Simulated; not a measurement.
**TaAs: one change and its effect**

System: TaAs (I4₁md, 4 atoms in the cell).
Method of run A: Kohn-Sham DFT of a periodic cell, PBE with D3(BJ), built-in PAW, no spin polarisation.

The structure derives from a Materials Project entry. Text and figures count atoms from 1; the logs count them from 0 in places.

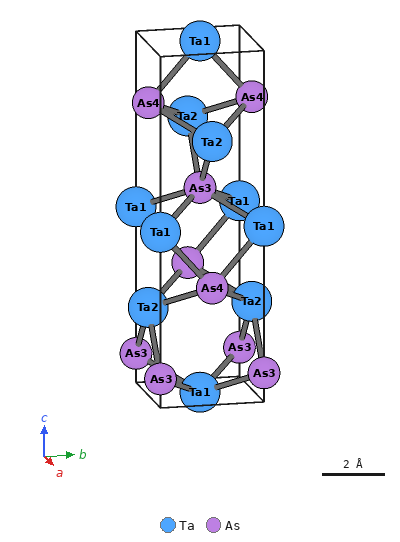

The input geometry (ball-and-stick view of the cell 2 times as large as that of the calculation, set on its symmetry axes, seen slightly off an axis; atoms are numbered from 1 in the order of the input). An atom can appear more than once, as a periodic image.

**The input, run A**
```yaml
crystal:
  lattice:
    - [-1.7218133622, 1.7218133622, 5.8679415361]
    - [1.7218133622, -1.7218133622, 5.8679415361]
    - [1.7218133622, 1.7218133622, -5.8679415361]
  atoms:
    - { symbol: Ta, position: [0.4999673, 0.4999673, 0.0] }
    - { symbol: Ta, position: [0.2499673, 0.7499673, 0.5] }
    - { symbol: As, position: [0.08263212, 0.08263212, 0.0] }
    - { symbol: As, position: [0.83263212, 0.33263212, 0.5] }
hamiltonian:
  xc: pbe
  pseudopotentials: { kind: paw }
  dispersion: d3bj
kpoints:
  mp_grid: { grid: [11, 11, 11] }
scf:
  occupations: { method: fermi_dirac, width: 0.05 }
output:
  forces: true
  stress: true
relax:
  f_tol: 0.01
  max_steps: 40
  cell: { stress_tol: 0.05 }
```

Launched with:
```bash
dft run input.yaml --threads 2 --pin off --max-ram 5632MiB --backend cpu --events-out ev --progress --plain --runs-dir out
```

Hardware: 2 threads of Intel Xeon (Granite Rapids), 16 GiB of memory available, shared host.

**Output, shortened to warnings, some set-up lines, iterations and results (run A)**
```
Basis set: ecut = 420 eV, 1371 PW (Γ), FFT grids on a1+a3, a2+a3, a3, exchange–correlation on 48×48×90 points (8 copies of the dense FFT grid, shifted against one another)
Symmetry: 8 space group operations
k-points: 126 of 1331 (time reversal used)
Initial density: superposition of atomic densities (neutral atoms: chi_scale 0, normalization atom), corrected by the library's trained network
[...]
SCF iter   1: F=—  HF=-29581.358718 eV  |F-HF|=—  |Δ(HF+E_count)|=         —  Δρ=7.44e-3  dr2=3.39e-2  ethr=1.77e-3  ⟨swp⟩=5.9  Hψ=17148  notcnv=0
SCF iter   2: F=—  HF=-29581.355360 eV  |F-HF|=—  |Δ(HF+E_count)|=   3.36e-3  Δρ=4.14e-3  dr2=8.71e-3  ethr=6.06e-5  ⟨swp⟩=1.5  Hψ=5381  notcnv=0  defer=3
SCF iter   3: F=—  HF=-29581.355391 eV  |F-HF|=—  |Δ(HF+E_count)|=   3.16e-5  Δρ=9.37e-4  dr2=4.78e-4  ethr=1.56e-5  ⟨swp⟩=3.0  Hψ=7490  notcnv=0  defer=3
SCF iter   4: F=—  HF=-29581.355238 eV  |F-HF|=—  |Δ(HF+E_count)|=   1.53e-4  Δρ=3.94e-4  dr2=1.29e-4  ethr=8.53e-7  ⟨swp⟩=2.0  Hψ=7435  notcnv=0  defer=3
SCF iter   5: F=—  HF=-29581.355217 eV  |F-HF|=—  |Δ(HF+E_count)|=   2.11e-5  Δρ=8.98e-5  dr2=9.42e-6  ethr=2.30e-7  ⟨swp⟩=2.0  Hψ=5081  notcnv=0  defer=3
[... 31 lines ...]
SCF iter   3: F=—  HF=-29581.373233 eV  |F-HF|=—  |Δ(HF+E_count)|=   1.94e-8  Δρ=7.45e-6  dr2=1.47e-8  ethr=1.01e-10  ⟨swp⟩=1.0  Hψ=4284  notcnv=0
SCF iter   4: F=—  HF=-29581.373233 eV  |F-HF|=—  |Δ(HF+E_count)|=   1.44e-9  Δρ=1.15e-6  dr2=7.93e-10  ethr=2.63e-11  ⟨swp⟩=2.4  Hψ=6418  notcnv=0
SCF iter   5: F=-29581.373233 eV  HF=-29581.373233 eV  |F-HF|=7.28e-12  |Δ(HF+E_count)|=  2.55e-11  Δρ=1.92e-7  dr2=2.45e-11  ethr=1.00e-12  ⟨swp⟩=3.0  Hψ=18935  notcnv=0
SCF 5 converged in 5 iterations: F = -29581.373233 eV  dr2 = 2.45e-11
relax step   5: F+E_penalty+E_count = -29581.37323304 eV  Δ(F+E_penalty+E_count) = +3.614e-4 eV  max|allowed force component| = 2.168e-3 eV/Å  Δτ_max = 0.0000 Å  P = +0.001 …
basis re-selected at this cell: Δ(F+E_penalty+E_count) = +3.614e-4 eV, ΔP = -0.005 GPa vs the last step (what re-selecting the basis moved, of the pressure what is left beyond the Pulay correction that the steps carried, after the strain that the cell walked since its last selection, with what the …
SCF converged after 5 iterations
Free energy (F): -29581.373233 eV
Harris-Foulkes:  -29581.373233 eV  (|F-HF|=7.28e-12)
Internal energy: -29581.368684 eV  (E = F + TS)
E sigma→0 (E₀):  -29581.370958 eV
Entropy (-TS):   -0.004549 eV (-1.137 meV/atom)
Fermi energy:    17.464755 eV
--- Per-component energies (eV) ---
  E_band       = -529.629551
  E_kinetic    = 945.999862
  E_local      = -3982.068665  (includes V_loc(G=0)·N_el)
  E_nonlocal   = -1310.793591
  E_hartree    = 2077.629565
  E_xc         = -599.308438
  E_vxc        = -572.204574  (∫ρ·V_xc dr)
  E_paw        = -20466.071116  (= ΣΔE_a)
  E_vpaw       = 234.178210  (= ΣTr[D̂ρ^β])
  E_aug_tail   = 0.000294  (compensation charges beyond the density's cutoff)
  E_ewald      = -6244.297984
  E_disp       = -2.458610  (pairwise vdW)
  E_smearing   = -0.004549  (= −TS)
  E_closure    = 0.000000  (closes the sum)
  Σ components = -29581.373233   (vs F -29581.373233, Δ=0.00e0)
--- Forces (eV/Å), atoms counted from 1 ---
  atom   1  Ta    -0.00000000    -0.00000000    -0.00216820
  atom   2  Ta     0.00000000    -0.00000000    -0.00216820
  atom   3  As    -0.00000000    -0.00000000     0.00216786
  atom   4  As     0.00000000    -0.00000000     0.00216786
  max |Σ_I F_I| component: 6.81e-7 eV/Å
--- Stress (GPa, compression-positive) ---
        0.004657       0.000000      -0.000000
        0.000000       0.004657       0.000000
       -0.000000      -0.000000      -0.005454
  P = ⅓ Tr σ = 0.0013 GPa (0.013 kbar)
--- Relaxed structure (4 steps of the walk, 3 accepted, 1 SCFs on fresh bases) ---
  F+E_penalty+E_count = -29581.37323304 eV   max|allowed force component| = 2.168e-3 eV/Å   (the final SCF, on the basis selected at the relaxed cell)
  cell:  # Å, volume = 68.1569 Å³
    - [-1.7162313824085509, 1.7162313824085509, 5.784934373490944]
    - [1.7162313824085509, -1.7162313824085509, 5.784934373490944]
    - [1.7162313824085509, 1.7162313824085509, -5.784934373490944]
  atoms:
[...]
```

For run B the input was changed thus:
```diff
-  dispersion: d3bj
+  dispersion: d4
```

What does this change do to the results?

The total energies belong to different models, so their difference says nothing on which is more stable or more accurate. The volume per atom goes from 17.04 to 17.22 Å³. The number of SCF iterations is the same.

**Output, shortened to warnings, some set-up lines, iterations and results (run B)**
```
Basis set: ecut = 420 eV, 1371 PW (Γ), FFT grids on a1+a3, a2+a3, a3, exchange–correlation on 48×48×90 points (8 copies of the dense FFT grid, shifted against one another)
Symmetry: 8 space group operations
k-points: 126 of 1331 (time reversal used)
Initial density: superposition of atomic densities (neutral atoms: chi_scale 0, normalization atom), corrected by the library's trained network
[...]
SCF iter   1: F=—  HF=-29580.649346 eV  |F-HF|=—  |Δ(HF+E_count)|=         —  Δρ=7.44e-3  dr2=3.39e-2  ethr=1.77e-3  ⟨swp⟩=5.9  Hψ=17148  notcnv=0
SCF iter   2: F=—  HF=-29580.645987 eV  |F-HF|=—  |Δ(HF+E_count)|=   3.36e-3  Δρ=4.14e-3  dr2=8.71e-3  ethr=6.06e-5  ⟨swp⟩=1.5  Hψ=5381  notcnv=0  defer=3
SCF iter   3: F=—  HF=-29580.646019 eV  |F-HF|=—  |Δ(HF+E_count)|=   3.16e-5  Δρ=9.37e-4  dr2=4.78e-4  ethr=1.56e-5  ⟨swp⟩=3.0  Hψ=7490  notcnv=0  defer=3
SCF iter   4: F=—  HF=-29580.645866 eV  |F-HF|=—  |Δ(HF+E_count)|=   1.53e-4  Δρ=3.94e-4  dr2=1.29e-4  ethr=8.53e-7  ⟨swp⟩=2.0  Hψ=7435  notcnv=0  defer=3
SCF iter   5: F=—  HF=-29580.645844 eV  |F-HF|=—  |Δ(HF+E_count)|=   2.11e-5  Δρ=8.98e-5  dr2=9.42e-6  ethr=2.30e-7  ⟨swp⟩=2.0  Hψ=5081  notcnv=0  defer=3
[... 31 lines ...]
SCF iter   3: F=—  HF=-29580.650928 eV  |F-HF|=—  |Δ(HF+E_count)|=   7.08e-9  Δρ=3.46e-6  dr2=2.28e-9  ethr=2.01e-11  ⟨swp⟩=2.1  Hψ=6277  notcnv=0
SCF iter   4: F=—  HF=-29580.650928 eV  |F-HF|=—  |Δ(HF+E_count)|=  7.42e-10  Δρ=4.64e-7  dr2=1.27e-10  ethr=4.08e-12  ⟨swp⟩=3.0  Hψ=7870  notcnv=0
SCF iter   5: F=-29580.650928 eV  HF=-29580.650928 eV  |F-HF|=0.00e0  |Δ(HF+E_count)|=  3.64e-12  Δρ=7.67e-8  dr2=4.34e-12  ethr=1.00e-12  ⟨swp⟩=4.3  Hψ=13820  notcnv=0
SCF 5 converged in 5 iterations: F = -29580.650928 eV  dr2 = 4.34e-12
relax step   5: F+E_penalty+E_count = -29580.65092797 eV  Δ(F+E_penalty+E_count) = +1.736e-4 eV  max|allowed force component| = 1.434e-3 eV/Å  Δτ_max = 0.0000 Å  P = -0.001 …
basis re-selected at this cell: Δ(F+E_penalty+E_count) = +1.736e-4 eV, ΔP = -0.003 GPa vs the last step (what re-selecting the basis moved, of the pressure what is left beyond the Pulay correction that the steps carried, after the strain that the cell walked since its last selection, with what the …
SCF converged after 5 iterations
Free energy (F): -29580.650928 eV
Harris-Foulkes:  -29580.650928 eV  (|F-HF|=0.00e0)
Internal energy: -29580.646319 eV  (E = F + TS)
E sigma→0 (E₀):  -29580.648624 eV
Entropy (-TS):   -0.004609 eV (-1.152 meV/atom)
Fermi energy:    17.250436 eV
--- Per-component energies (eV) ---
  E_band       = -541.394049
  E_kinetic    = 944.699199
  E_local      = -4014.687031  (includes V_loc(G=0)·N_el)
  E_nonlocal   = -1310.984957
  E_hartree    = 2088.406849
  E_xc         = -598.780267
  E_vxc        = -571.505498  (∫ρ·V_xc dr)
  E_paw        = -20465.971490  (= ΣΔE_a)
  E_vpaw       = 234.270287  (= ΣTr[D̂ρ^β])
  E_aug_tail   = 0.000310  (compensation charges beyond the density's cutoff)
  E_ewald      = -6221.615121
  E_disp       = -1.713811  (pairwise vdW)
  E_smearing   = -0.004609  (= −TS)
  E_closure    = 0.000000  (closes the sum)
  Σ components = -29580.650928   (vs F -29580.650928, Δ=0.00e0)
--- Forces (eV/Å), atoms counted from 1 ---
  atom   1  Ta    -0.00000000    -0.00000000    -0.00143387
  atom   2  Ta     0.00000000     0.00000000    -0.00143387
  atom   3  As    -0.00000000     0.00000000     0.00143366
  atom   4  As     0.00000000    -0.00000000     0.00143366
  max |Σ_I F_I| component: 4.34e-7 eV/Å
--- Stress (GPa, compression-positive) ---
        0.002671       0.000000      -0.000000
        0.000000       0.002671      -0.000000
       -0.000000       0.000000      -0.009026
  P = ⅓ Tr σ = -0.0012 GPa (-0.012 kbar)
--- Relaxed structure (4 steps of the walk, 3 accepted, 1 SCFs on fresh bases) ---
  F+E_penalty+E_count = -29580.65092797 eV   max|allowed force component| = 1.434e-3 eV/Å   (the final SCF, on the basis selected at the relaxed cell)
  cell:  # Å, volume = 68.8940 Å³
    - [-1.7212340204090668, 1.7212340204090668, 5.813555608729506]
    - [1.7212340204090668, -1.7212340204090668, 5.813555608729506]
    - [1.7212340204090668, 1.7212340204090668, -5.813555608729506]
  atoms:
[...]
```

**The two runs side by side**

| quantity | run A | run B |
| --- | --- | --- |
| outcome | converged | converged |
| free energy per atom (eV) | −7395.3433 | −7395.1627 |
| energy per atom, smearing taken to zero (eV) | −7395.3427 | −7395.1622 |
| pressure (GPa) | 0.00 | 0.00 |
| volume per atom (Å³) | 17.04 | 17.22 |
| largest force (eV/Å) | 0.002 | 0.001 |
| SCF iterations | 31 | 31 |
| irreducible k-points | 126 | 126 |
| wall time (shared host) | 26 s | 25 s |

For both runs: Spin–orbit coupling is left out, which matters for Ta.
